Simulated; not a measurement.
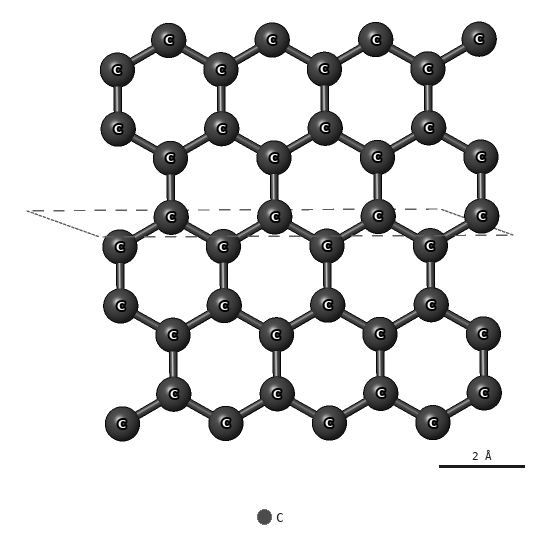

Energy scan for a crystal of C (P6/mmm), in which the crystal is pulled apart rigidly along the normal of the (1 0 1) plane of the conventional cell, at a cut between a plane of C below and one of C above, 0.69 Å apart. One cut stands in each cell, which starts 10.3 Å high; nothing is relaxed, and the dashed outline marks the cut. The picture shows the perfect crystal around the cut (dashed). Style: ball-and-stick. Shown: the layers on both sides of the cut, from the side, nearly along the cut plane.

Level of theory: DFT PBEsol, scalar-relativistic, plane waves, PAW. Settings: plane-wave cutoff 420 eV; k-point mesh 7 × 24 × 6; occupations gaussian; smearing width 0.15 eV; no spin polarisation. Energies (free energies at the smearing named) are counted from the relaxed crystal.

```
CELL_PARAMETERS angstrom
-1.22941 -2.12940 8.52288
1.22941 -2.12940 0.00000
8.60585 6.38819 0.00000
ATOMIC_POSITIONS crystal
C 0.00000 0.53333 0.06667
C 0.00000 0.13333 0.26667
C 0.00000 0.73333 0.46667
C 0.00000 0.33333 0.66667
C 0.00000 0.93333 0.86667
C 0.00000 0.06667 0.13333
C 0.00000 0.66667 0.33333
C 0.00000 0.26667 0.53333
C 0.00000 0.86667 0.73333
C 0.00000 0.46667 0.93333
```

### What energies does the calculation give (the opening: 0.00, 0.50, 1.00, 2.00, 3.00, 6.00 Å)?

| opening (Å) | ΔE per area (J/m²) |
| --- | --- |
| 0.00 | 0.00 |
| 0.50 | 2.74 |
| 1.00 | 6.56 |
| 2.00 | 7.35 |
| 3.00 | 7.26 |
| 6.00 | 7.25 |

At the widest opening, 6.00 Å, the energy has risen by 7.25 J/m², where the curve has levelled off: this is the ideal work of separation, the sum of the two unrelaxed surface energies of a slab 10.3 Å thick. The steepest rise lies between 0.50 Å and 1.00 Å, with a mean traction of about 76 GPa.

Timing: 6 of the runs behind this (PBEsol single point; inputs of 10 atoms) took 3.1 to 5.5 min of wall time each (median 4.2 min), on 2 threads of Arm Neoverse N1. Launch command: `dft run input.yaml --threads 2 --pin off --max-ram 5120MiB --backend cpu --events-out ev --progress --plain --runs-dir out`. The hosts were shared with other jobs. The program was a development build.
